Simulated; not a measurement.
## Electronic structure of TiSi2 in real space

The calculation's input:

```
crystal:
  lattice:
    - [-3.5170496056, 0.0, 0.0]
    - [0.0, 0.0, -3.5556151837]
    - [0.0, -16.3482478428, 0.0]
  atoms:
    - { symbol: Ti, position: [0.0, 0.25, 0.5890329322] }
    - { symbol: Ti, position: [0.5, 0.25, 0.1807858842] }
    - { symbol: Ti, position: [0.0, 0.75, 0.7563860391] }
    - { symbol: Ti, position: [0.5, 0.75, 0.3481389911] }
    - { symbol: Si, position: [1.0, 0.25, 0.3134409138] }
    - { symbol: Si, position: [0.5, 0.25, 0.7216879618] }
    - { symbol: Si, position: [1.0, 0.75, 0.2154839616] }
    - { symbol: Si, position: [0.5, 0.75, 0.6237310095] }
    - { symbol: Si, position: [1.0, 0.25, 0.0601101346] }
    - { symbol: Si, position: [0.5, 0.25, 0.4683571826] }
    - { symbol: Si, position: [1.0, 0.75, 0.4688147408] }
    - { symbol: Si, position: [0.5, 0.75, 0.0605676928] }
basis:
  ecutwfc: 420
kpoints:
  mp_grid: { grid: [13, 13, 4] }
hamiltonian:
  xc: pbesol
scf:
  occupations: { method: gaussian, width: 0.15 }
output:
  forces: true
  stress: true
  eigenvalues: true
  write_density: true
  write_potential: true
  elf: true
  volumetric_format: npy
```

Command:

```sh
dft run input.yaml --threads 2 --pin off --max-ram 5120MiB --backend cpu --events-out ev --progress --plain --runs-dir out
```

Below, planes, directions and counts refer to the conventional cell (a = 3.52 Å, b = 3.56 Å, c = 16.35 Å, α = 90.00°, β = 90.00°, γ = 90.00°).

Space group Pmm2; a cell that goes back to a database of computed crystals (as listed there, or changed since), not necessarily the ambient phase; not relaxed (largest force 0.9 eV/Å); computed without spin polarisation.

These are results of an electronic-structure code, DFT PBEsol, scalar-relativistic, plane waves, PAW, not measurements.

Core electrons are frozen (PAW), and the valence fields are smoothed inside the atomic spheres.

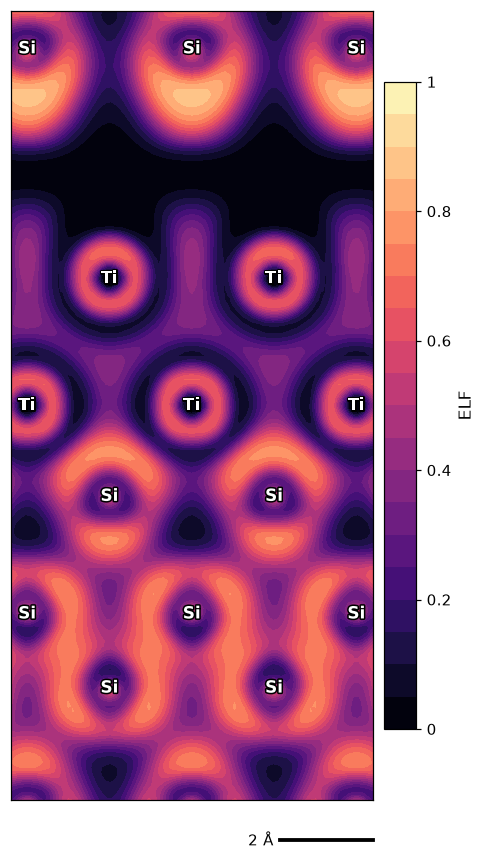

Figure 1. ELF on the (100) plane of the conventional cell.

What does the map show?

Atoms in the plane: Ti and Si. Si–Si (2.39 Å): the ELF peaks at about 0.70 between the atoms. Ti–Si (2.65 Å): the ELF peaks at about 0.75 in the valence shell of Si, 0.9 Å from its nucleus, and is about 0.40 at the midpoint. The features right at Ti lie inside the PAW spheres, where the map follows smoothed inner orbitals and isn't to be read closely.

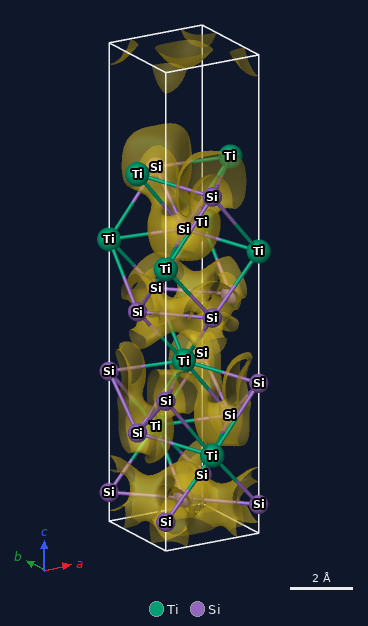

Figure 2. Isosurface of the electron localisation function at 0.65 (yellow), seen at an oblique angle. Core shells and regions of very low density are left out. Sticks mark near contacts.

Where are the electrons localised?

At this value the surface marks out channels that run through the cell in one direction and sheets that run through the cell in two directions, counted in one cell of 12 atoms. Any copies at cell faces, edges or corners count once. Along the contacts the grid gives the following. Ti–Si (2.56 Å): the ELF peaks at about 0.75 in the valence shell of Si, 0.9 Å from its nucleus, and is about 0.40 at the midpoint.

Metal or insulator at this level of theory?

It is metallic or semimetallic at this level of theory: no gap opens.

Run time: a run of the PBEsol single point behind this (12 atoms in its input) needed 1.9 min (wall time) on 2 threads of Arm Neoverse V2, with a peak memory of 1.2 GiB. The host was shared, and the program was a development build.
